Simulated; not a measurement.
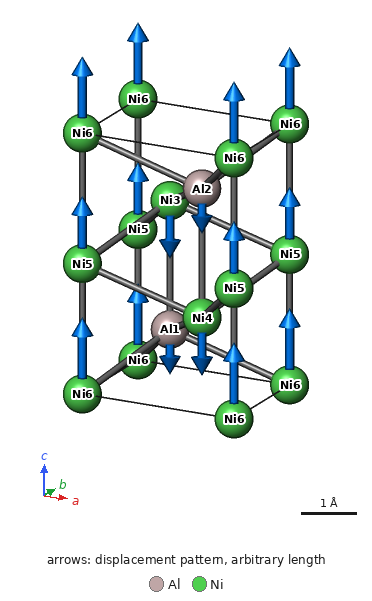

One vibrational mode of solid AlNi₂ at the zone centre. The blue arrows are the displacements of the atoms (eigenvector over the root of the mass), of arbitrary overall length and sign. A ball-and-stick model of the cell of the calculation, seen slightly off an axis.

Method: DFT LDA, scalar-relativistic, plane waves, PAW.

Input
```yaml
crystal:
  lattice:
    - [3.9363209004, 0.0, 0.0]
    - [-1.9681604502, 3.4089538972, 0.0]
    - [0.0, 0.0, 4.8518644922]
  atoms:
    - { symbol: Al, position: [0.3333333333, 0.6666666667, 0.1923805709] }
    - { symbol: Al, position: [0.6666666667, 0.3333333333, 0.8076194291] }
    - { symbol: Ni, position: [0.3333333333, 0.6666666667, 0.6866474989] }
    - { symbol: Ni, position: [0.6666666667, 0.3333333333, 0.3133525011] }
    - { symbol: Ni, position: [0.0, 0.0, 0.5] }
    - { symbol: Ni, position: [0.0, 0.0, 0.0] }
basis:
  ecutwfc: 420
kpoints:
  mp_grid: { grid: [12, 12, 8] }
hamiltonian:
  xc: lda
scf:
  occupations: { method: fermi_dirac, width: 0.15 }
output:
  eigenvalues: true
phonons:
  method: dfpt
  eigenvectors: true
```

Launched with:
```bash
dft run input.yaml --threads 2 --pin off --max-ram 6144MiB --backend cpu --events-out ev --progress --plain --runs-dir out
```

The frequencies depend somewhat on the k-mesh and the smearing.

Q: What mode is this, and where does it lie in the spectrum?

A: This is the A₂u mode at 4.90 THz, optical level 3 of 10, counted from below, infrared-active by symmetry. The Ni (1a) and Ni (1b) sublattices move against the Ni (2d) and Al sublattices, along c; the kinetic energy is shared as Ni 92 %, Al 8 %. In this calculation the crystal has no gap, so free carriers would screen its infrared response.

Limits of the set-up: an element that often carries a moment was run without spin polarisation.

Run time: the LDA phonon run behind this took 9 min (wall time) on 2 threads of Arm Neoverse V2, with a peak memory of 3.1 GiB. The host was shared with other jobs. The program was a development build.
